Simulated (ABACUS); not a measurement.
**Geometry relaxation, with input and output: Ti (part 2 of 2)**

Ti (P6₃/mmc, 2 atoms in the cell); Kohn-Sham DFT of a periodic cell, PBE, PseudoDojo NC SR 0.4.1 PBE standard, no spin polarisation (ABACUS 3.10.1); cutoff 1360.57 eV, 9×9×6 k-mesh, fermi-dirac of 0.05 eV. The structure derives from an entry of the Crystallography Open Database.

Geometry of the input (Å; fractional positions):
```
2.9500  0.0000  0.0000
-1.4750  2.5548  0.0000
0.0000  0.0000  4.6800
Ti 0.6667  0.3333  0.7500
Ti 0.3333  0.6667  0.2500
```

## What the program printed, continued
```
 SETUP SEARCHING RADIUS FOR PROGRAM TO SEARCH ADJACENT ATOMS
                  longest orb rcut (Bohr) = 7
   longest nonlocal projector rcut (Bohr) = 1.7
                     search radius (Bohr) = 17.4
              searching radius is (Bohr)) = 17.4
         searching radius unit is (Bohr)) = 1.89
                         PeriodicBoundary = 1
                        Radius(unit:lat0) = 9.21
                                   glayer = [ 5, 5, 3 ]
                             glayer_minus = [ 4, 4, 2 ]

Find the coordinate range of the input atom(unit:lat0).
                                  min_tau = [ -17.6, -9.33, -8.15 ]
                                  max_tau = [ 19.1, 11.9, 12.8 ]
                                BoxNumber = [ 9, 9, 5 ]

 SETUP EXTENDED REAL SPACE GRID FOR GRID INTEGRATION
                          real space grid = [ 36, 36, 60 ]
                 big cell numbers in grid = [ 9, 9, 20 ]
             meshcell numbers in big cell = [ 4, 4, 3 ]
                        extended fft grid = [ 14, 14, 16 ]
                dimension of extened grid = [ 38, 38, 53 ]
                            UnitCellTotal = 75
              Atom number in sub-FFT-grid = 2
    Local orbitals number in sub-FFT-grid = 70
                                ParaV.nnr = 64317
                                 init_chg = atomic

 LCAO ALGORITHM --------------- ION=   1  ELEC=   1--------------------------------

 Density error is 0.0533118869266
----------------------------------------------------------
     Energy           Rydberg                 eV
----------------------------------------------------------
 E_KohnSham     -237.3937562297      -3229.9077543469
 E_Harris       -240.5449353978      -3272.7817464519
 E_Fermi        1.0184473693         13.8566873360
----------------------------------------------------------

 LCAO ALGORITHM --------------- ION=   1  ELEC=   2--------------------------------

 Density error is 0.0201313142046
----------------------------------------------------------
     Energy           Rydberg                 eV
----------------------------------------------------------
 E_KohnSham     -237.4161093489      -3230.2118841358
 E_Harris       -236.0224786836      -3211.2505661807
 E_Fermi        0.9637598243         13.1126251141
----------------------------------------------------------

 LCAO ALGORITHM --------------- ION=   1  ELEC=   3--------------------------------

 Density error is 0.00488273917333
----------------------------------------------------------
     Energy           Rydberg                 eV
----------------------------------------------------------
 E_KohnSham     -237.4196414709      -3230.2599411215
 E_Harris       -237.4936140500      -3231.2663896931
 E_Fermi        0.9813889262         13.3524813498
----------------------------------------------------------

 LCAO ALGORITHM --------------- ION=   1  ELEC=   4--------------------------------

 Density error is 0.00037530982661
----------------------------------------------------------
     Energy           Rydberg                 eV
----------------------------------------------------------
 E_KohnSham     -237.4196554625      -3230.2601314871
 E_Harris       -237.3996748562      -3229.9882813912
 E_Fermi        0.9802487323         13.3369682167
----------------------------------------------------------

 LCAO ALGORITHM --------------- ION=   1  ELEC=   5--------------------------------

 Density error is 4.88136063862e-05
----------------------------------------------------------
     Energy           Rydberg                 eV
----------------------------------------------------------
 E_KohnSham     -237.4196562630      -3230.2601423786
 E_Harris       -237.4218715203      -3230.2902825006
 E_Fermi        0.9805169751         13.3406178466
----------------------------------------------------------

 LCAO ALGORITHM --------------- ION=   1  ELEC=   6--------------------------------

 Density error is 7.91164280021e-06
----------------------------------------------------------
     Energy           Rydberg                 eV
----------------------------------------------------------
 E_KohnSham     -237.4196562735      -3230.2601425209
 E_Harris       -237.4192021805      -3230.2539642692
 E_Fermi        0.9804852371         13.3401860297
----------------------------------------------------------

 LCAO ALGORITHM --------------- ION=   1  ELEC=   7--------------------------------

 Density error is 3.01335198839e-06
----------------------------------------------------------
     Energy           Rydberg                 eV
----------------------------------------------------------
 E_KohnSham     -237.4196562740      -3230.2601425272
 E_Harris       -237.4198436252      -3230.2626915715
 E_Fermi        0.9804931771         13.3402940590
----------------------------------------------------------

 LCAO ALGORITHM --------------- ION=   1  ELEC=   8--------------------------------

 Density error is 4.9453325786e-08
----------------------------------------------------------
     Energy           Rydberg                 eV
----------------------------------------------------------
 E_KohnSham     -237.4196562740      -3230.2601425281
 E_KS(sigma->0) -237.4191004422      -3230.2525800482
 E_Harris       -237.4196558260      -3230.2601364328
 E_band         -23.2087997972       -315.7719209837
 E_one_elec     -81.2226544783       -1105.0909075894
 E_Hartree      48.4826548573        659.6403602272
 E_xc           -34.8899668270       -474.7023518778
 E_Ewald        -169.7885781625      -2310.0921183283
 E_entropy(-TS) -0.0011116636        -0.0151249599
 E_descf        0.0000000000         0.0000000000
 E_exx          0.0000000000         0.0000000000
 E_Fermi        0.9804909206         13.3402633580
----------------------------------------------------------

 charge density convergence is achieved
 final etot is -3230.2601425 eV
 EFERMI = 13.340263358 eV

 STATE ENERGY(eV) AND OCCUPATIONS    NSPIN == 1
 1/48 kpoint (Cartesian) = 0.0000 0.0000 0.0000 (1003 pws)
       1       -43.4787     0.00411523
       2       -43.3423     0.00411523
       3       -20.0862     0.00411523
       4       -19.4409     0.00411523
       5       -19.4409     0.00411523
       6       -19.3821     0.00411523
       7       -19.3407     0.00411523
       8       -19.3407     0.00411523
       9        7.20274     0.00411523
      10        10.6887     0.00411523
      11        14.1159    7.54098e-10
      12        14.1491    3.87818e-10
      13        14.1491    3.87818e-10
      14        14.2561    4.56321e-11
      15        14.6476    1.81379e-14
      16        14.6476    1.81379e-14

 2/48 kpoint (Cartesian) = -0.037803 0.021826 0.0000 (996 pws)
       1       -43.4668      0.0246914
       2       -43.3377      0.0246914
       3       -20.0596      0.0246914
       4       -19.4950      0.0246914
       5       -19.4589      0.0246914
       6       -19.3967      0.0246914
       7       -19.3936      0.0246914
       8       -19.3479      0.0246914
       9        7.54063      0.0246914
      10        10.9526      0.0246914
      11        13.5439    0.000413271
      12        13.6739    3.11844e-05
      13        14.3905    1.86231e-11
      14        14.4542    5.21146e-12
      15        14.6323    1.47803e-13
      16        14.8079    4.41511e-15

 3/48 kpoint (Cartesian) = -0.075607 0.043651 0.0000 (985 pws)
       1       -43.4355      0.0246914
       2       -43.3271      0.0246914
       3       -19.9865      0.0246914
       4       -19.6332      0.0246914
       5       -19.5337      0.0246914
       6       -19.5022      0.0246914
       7       -19.4283      0.0246914
       8       -19.3679      0.0246914
       9        8.48129      0.0246914
      10        11.5180      0.0246914
      11        12.6393      0.0246913
      12        13.0628      0.0245957
      13        14.1326    3.23945e-09
      14        14.4333    7.90935e-12
      15        14.5007    2.05552e-12
      16        15.0604    2.82919e-17

 4/48 kpoint (Cartesian) = -0.11341 0.065477 0.0000 (979 pws)
       1       -43.3965      0.0246914
       2       -43.3181      0.0246914
       3       -19.8867      0.0246914
       4       -19.7922      0.0246914
       5       -19.6821      0.0246914
       6       -19.5490      0.0246914
       7       -19.4842      0.0246914
       8       -19.3927      0.0246914
       9        9.75407      0.0246914
      10        11.6432      0.0246914
      11        11.9401      0.0246914
      12        12.7613      0.0246911
      13        14.0818    8.95463e-09
      14        14.1793    1.27306e-09
      15        14.1993    8.53108e-10
      16        15.9599    4.34758e-25

 5/48 kpoint (Cartesian) = -0.15121 0.087303 0.0000 (985 pws)
       1       -43.3665      0.0246914
       2       -43.3168      0.0246914
       3       -19.8964      0.0246914
       4       -19.7980      0.0246914
       5       -19.7756      0.0246914
       6       -19.5786      0.0246914
       7       -19.5441      0.0246914
       8       -19.4095      0.0246914
       9        10.8054      0.0246914
      10        11.3407      0.0246914
      11        11.5698      0.0246914
      12        12.7210      0.0246913
      13        13.8790    5.16261e-07
      14        14.0175    3.23783e-08
      15        14.4948    2.31394e-12
      16        16.6227    7.60813e-31

 6/48 kpoint (Cartesian) = -0.037803 0.065477 0.0000 (984 pws)
       1       -43.4452      0.0246914
       2       -43.3301      0.0246914
       3       -20.0097      0.0246914
       4       -19.5753      0.0246914
       5       -19.5346      0.0246914
       6       -19.4532      0.0246914
       7       -19.4168      0.0246914
       8       -19.3721      0.0246914
       9        8.18389      0.0246914
      10        11.3928      0.0246914
      11        12.8897      0.0246883
      12        13.1753      0.0238120
      13        14.2350    4.17997e-10
      14        14.3500    4.19049e-11
      15        14.7700    9.41577e-15
      16        14.8689    1.30225e-15

[... levels at 42 further k points ...]

 correction force for each atom along direction 1 is 1.66256e-14
 correction force for each atom along direction 2 is -2.01922e-15
 correction force for each atom along direction 3 is 2.69923e-15
------------------------------------------------------------------------------------------
 TOTAL-FORCE (eV/Angstrom)
------------------------------------------------------------------------------------------
                       Ti1         0.0000000000         0.0000000000         0.0000000000
                       Ti2         0.0000000000         0.0000000000         0.0000000000
------------------------------------------------------------------------------------------

----------------------------------------------------------------
 TOTAL-STRESS (KBAR)
----------------------------------------------------------------
         1.0738556694         0.0000000000         0.0000000000
        -0.0000000000         1.0738556694         0.0000000000
         0.0000000000         0.0000000000        -1.3585306717
----------------------------------------------------------------
 TOTAL-PRESSURE: 0.263060 KBAR

 --------------------------------------------
 !FINAL_ETOT_IS -3230.2601425281231968 eV
 --------------------------------------------
```

## File opt.log
```
      Step          Energy          fmax
BFGS:    0    -3230.258297        0.181272
BFGS:    1    -3230.259156        0.139431
BFGS:    2    -3230.260143        0.014767
```

## Trajectory as extended XYZ (Å, eV, eV/Å), 3 frames, from step=0 to step=2
```
2
Lattice="2.9500 0.0000 0.0000 -1.4750 2.5548 0.0000 0.0000 0.0000 4.6800" Properties=species:S:1:pos:R:3:forces:R:3 step=0 energy=-3230.25830 pressure_GPa=-1.36
Ti    1.4750    0.8516    3.5100    0.0000   0.0000   0.0000
Ti    0.0000    1.7032    1.1700    0.0000   0.0000   0.0000
2
Lattice="2.9472 0.0000 0.0000 -1.4736 2.5523 0.0000 0.0000 0.0000 4.6739" Properties=species:S:1:pos:R:3:forces:R:3 step=1 energy=-3230.25916 pressure_GPa=-1.01
Ti    1.4736    0.8508    3.5055    0.0000   0.0000   0.0000
Ti    0.0000    1.7016    1.1685    0.0000   0.0000   0.0000
2
Lattice="2.9392 0.0000 -0.0000 -1.4696 2.5454 0.0000 0.0000 0.0000 4.6557" Properties=species:S:1:pos:R:3:forces:R:3 step=2 energy=-3230.26014 pressure_GPa=0.03
Ti    1.4696    0.8485    3.4918    0.0000   0.0000   0.0000
Ti    0.0000    1.6969    1.1639    0.0000   0.0000   0.0000
```

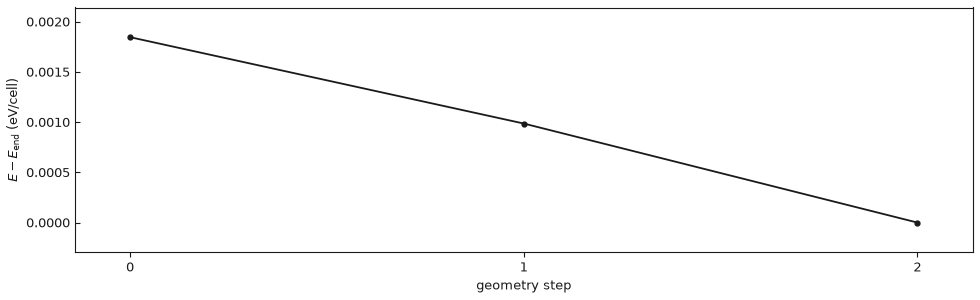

Figure 1. Progress of the relaxation, step by step (steps are counted from 0).

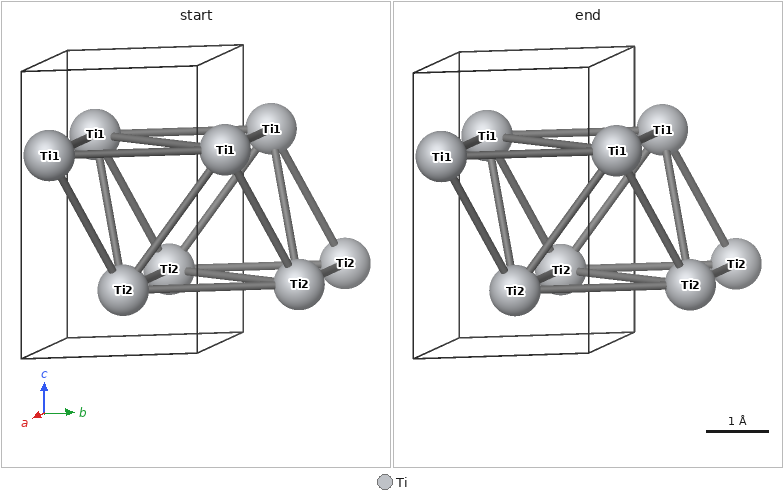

Figure 2. Before (left) and after (right) the relaxation, at one scale (ball-and-stick view of the cell of the calculation, repeated 2 × 2 × 1, seen slightly off an axis). The energy falls by 1.8 meV per cell of the calculation in 2 geometry steps. All forces vanish by symmetry, so only the cell relaxes. The pressure goes from −1.36 to 0.03 GPa. The atoms keep their places relative to the cell (all moves are under 0.005 Å). Cell: a = b 2.950 → 2.939 Å (−0.4 %), c 4.680 → 4.656 Å (−0.5 %). Volume −1.2 %. Distances before and after: Ti1–Ti2 2.894 → 2.881 Å, Ti1–Ti1 2.950 → 2.939 Å. The space group stays P6_3/mmc (No. 194). (Atoms are counted from 1 in the order of the input.)

## Key numbers

- outcome: converged
- space group (tolerance 0.01 Å): P6₃/mmc (194)
- electrons treated: 24
- free energy: −3230.2601 eV
- Fermi energy: 13.340 eV
- gap on the k-point mesh: none (metallic)
- pressure: 0.03 GPa
- final volume: 34.83 Å³
- largest force (length of the vector) at the end: under 0.001 eV/Å
- final cell: a = 2.939 Å, b = 2.939 Å, c = 4.656 Å, α = 90.00°, β = 90.00°, γ = 120.00°

Points of doubt noted for this run: home made orbitals.

Hardware used: 4 MPI ranks of Intel Xeon Platinum 8259CL (Skylake/Cascade Lake). The host was shared with other jobs.
